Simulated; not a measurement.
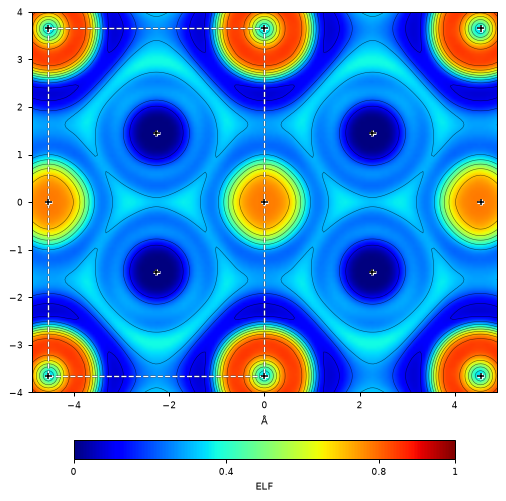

The electron localisation function on a plane through atoms (crosses mark nuclei in the plane).

Level of theory: DFT LDA, scalar-relativistic, plane waves, PAW.

Candidates:
A. SrCu2Sb2, a = 4.47 Å, b = 4.47 Å, c = 10.49 Å, α = 90.00°, β = 90.00°, γ = 90.00°. Space group P4/nmm; a structure from a database of computed crystals, not necessarily the ambient phase; computed without spin polarisation.
B. B, a = 4.84 Å, b = 4.84 Å, c = 12.39 Å, α = 90.00°, β = 90.00°, γ = 120.00°. Space group R-3m.
C. YIn5Rh, a = 4.54 Å, b = 4.54 Å, c = 7.30 Å, α = 90.00°, β = 90.00°, γ = 90.00°. Space group P4/mmm; a structure from a database of computed crystals, not necessarily the ambient phase; computed without spin polarisation.

Which candidate gave the map?

Answer. Candidate C: YIn5Rh on the (010) plane of the conventional cell, which holds Y, In and Rh. In–Rh (2.70 Å): the ELF is about 0.30 at the midpoint; no localised pair shows between them. In–In (2.92 Å): the ELF is about 0.30 at the midpoint (no shared electron pair shows on this line).

Wall-clock times: LDA cell relaxation (2 runs, 7 to 12 atoms), 68 s to 4.4 min each on 2 threads; LDA single point (10 atoms), 3.4 min on 4 threads. They ran on Intel Xeon at 2.5 GHz (Skylake/Cascade Lake). The times give a sense of scale, and aren't a controlled comparison. The hosts were shared, and the program was a development build.
